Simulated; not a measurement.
Start from this file.

```
CELL_PARAMETERS angstrom
2.93800 0.00000 0.00000
-1.46900 2.54438 0.00000
0.00000 0.00000 2.88300
ATOMIC_POSITIONS crystal
Ta 0.00000 0.00000 0.00000
N 0.66667 0.33333 0.50000
```

> Give a crystallographic description of this input.

Formula: TaN. The atoms follow space group P-6m2 (No. 187); the Bravais lattice is primitive hexagonal. Type of structure: tungsten carbide (WC) type. It has 2 atoms to the cell (1 Ta, 1 N). Each Ta atom is coordinated by eight Ta and six N (2.88 to 2.94 Å to Ta, 2.23 Å to N). The coordination shell of N holds six Ta in a trigonal prismatic arrangement at 2.23 Å. The bonds build a three-dimensional framework.

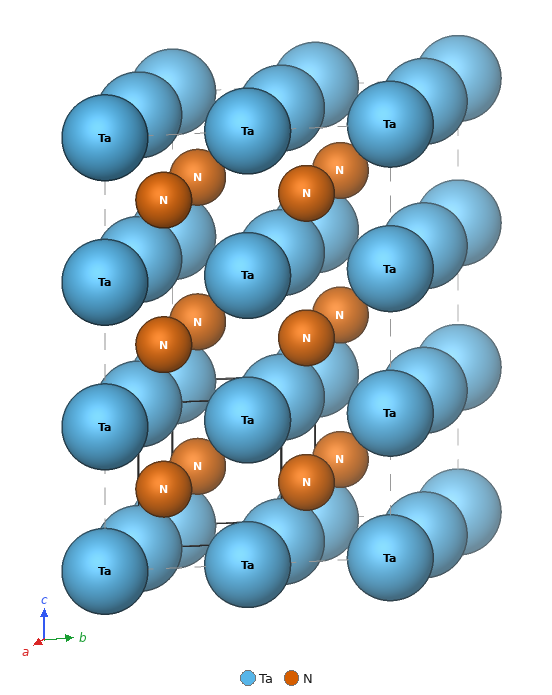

Spheres-only model, viewed slightly off an axis. The drawing covers 2×2×3 cells, and the solid lines enclose one conventional unit cell.

The initial geometry was a structure as deposited in the Crystallography Open Database. Earlier steps of the study, as a rule a relaxation of our own, may have changed the cell and positions, so they can lie some per cent off the listed ones. It went into a calculation with the program.

At this level of theory the run's own cell isn't at rest (stretched, at -5 GPa), so its distances can differ from those at equilibrium, the more so the softer the solid.

Timing: a run of the PBEsol single point behind this (2 atoms in its input) took 4.4 s of wall time on one thread of Intel Xeon at 2.5 GHz (Skylake/Cascade Lake), with a peak memory of 0.28 GiB. Launch command: `dft run input.yaml --threads 1 --pin off --max-ram 3072MiB --backend cpu --events-out ev --progress --plain --runs-dir out`. The host was shared, so the time is rough. The program was a development build.
